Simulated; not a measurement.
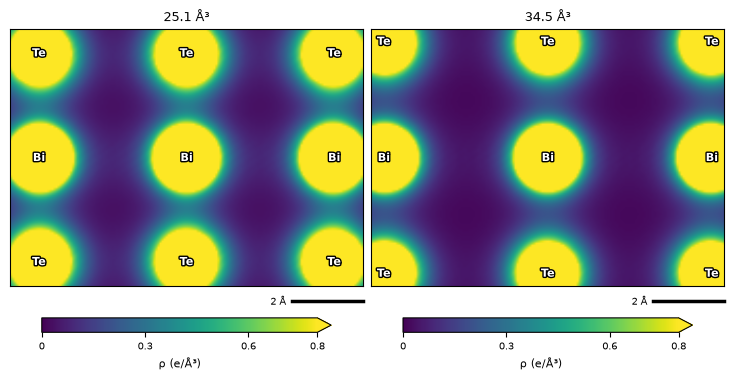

BiTe. The valence charge density (pseudo) of cells scaled evenly to different volumes (given per atom above each panel), on the (101̄) plane of each (indices in the axes of the cell below), at one length scale and on one colour scale.

These are results of an electronic-structure code, Kohn-Sham DFT of a periodic cell, PBE, built-in PAW, not measurements.

In a PAW calculation such maps are meaningful between the atoms, not at the nuclei.

The largest cell:

```
Bi Te
1.0
     0.00000    3.25581    3.25581
     3.25581    0.00000    3.25581
     3.25581    3.25581    0.00000
Bi Te
1 1
Direct
  0.00000 0.00000 0.00000
  0.50000 0.50000 0.50000
```

| volume (Å³/atom) | Bi–Te contact in the plane (Å) | ρ at its midpoint (e/Å³) | pressure (GPa) | 
| --- | --- | --- | --- |
| 25.15 | 2.930 | 0.342 | 30.0 | 
| 29.61 | 3.094 | ? | ? | 
| 34.51 | 3.256 | 0.209 | 0.0 | 

Estimate the missing row, and compare with the calculation.

Answer. Over the known rows ln ρ falls by 1.51 per Å of Bi–Te distance (the line through the two), which gives 0.267 e/Å³ at 3.094 Å; the calculation gives 0.267 e/Å³. For the pressure, a straight line in volume between the neighbouring rows gives 15.7 GPa; the calculation gives 10.0, lower because pressure rises ever faster on compression.

Time and hardware: 3 timed runs behind this (PBE cell relaxation; inputs of 2 atoms) took 3.5 to 4.9 s of wall time each, on 2 threads of Arm Neoverse V2. Launch command: `dft run input.yaml --threads 2 --pin off --max-ram 5632MiB --backend cpu --events-out ev --progress --plain --runs-dir out`. The hosts were shared with other jobs. The program was a development build.
